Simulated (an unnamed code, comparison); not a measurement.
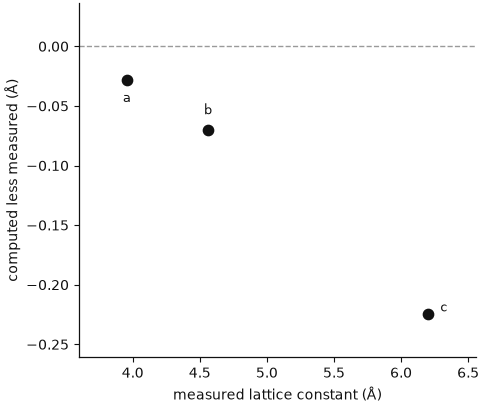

Caption: Comparison of calculated and measured values of the lattice constant for LaNiC₂ (orthorhombic CeNiC2 type), space group Amm2 (No. 38). The deviations are plotted against the measured values.

The measurement: neutron powder diffraction, Rietveld; bulk crystal.

The mean deviation, computed less measured, is −0.108 Å and the mean absolute deviation 0.108 Å; every computed value is too low. The largest miss is that of c: 5.974 computed against 6.199 Å measured. The values, computed (measured): a 3.929 (3.957); b 4.491 (4.561); c 5.974 (6.199).

Computed with the unnamed code: density functional and related methods for the ideal system with static nuclei, beside a published experiment.

- measurement temperature: 300 K
- method: LDA
- wave cutoff: 420 eV
- k mesh: 10x12x12

Caveats: about the measurement of a: room-temperature value; same axis of the same Amm2 cell; measured at 300 K, computed with static nuclei; about the measurement of b: room-temperature value; same axis of the same Amm2 cell; measured at 300 K, computed with static nuclei; about the measurement of c: room-temperature value; same polar axis of the same Amm2 cell; measured at 300 K, computed with static nuclei.

Notes kept with the whole set of runs made for this paper; some concern runs or levels that aren't shown here:
- Cells, moduli and phonons were computed without spin-orbit coupling.
- The levels differ in their occupations: smearing of 0.1 eV for LDA; smearing of 0.15 eV for PBEsol.
- Plain PBE (with or without D3, U or spin-orbit coupling) is not among the levels shown.
- r2SCAN is not among the levels shown.

Wall time of the runs with 4 atoms in the input, where recorded: LDA single point, 1.6 s on 2 threads of Intel Xeon 6975P-C (Granite Rapids); LDA cell relaxation, 2 min on 2 threads of Intel Xeon 6975P-C (Granite Rapids); PBEsol cell relaxation, 4.2 min on 2 threads of Arm Neoverse V1. Launch command: `dft run input.yaml --threads 2 --pin off --max-ram 5120MiB --backend cpu --events-out ev --progress --plain --runs-dir out`. Each time covers all that its run computed. The hosts were shared, so the times are rough. The unnamed code was a development build.
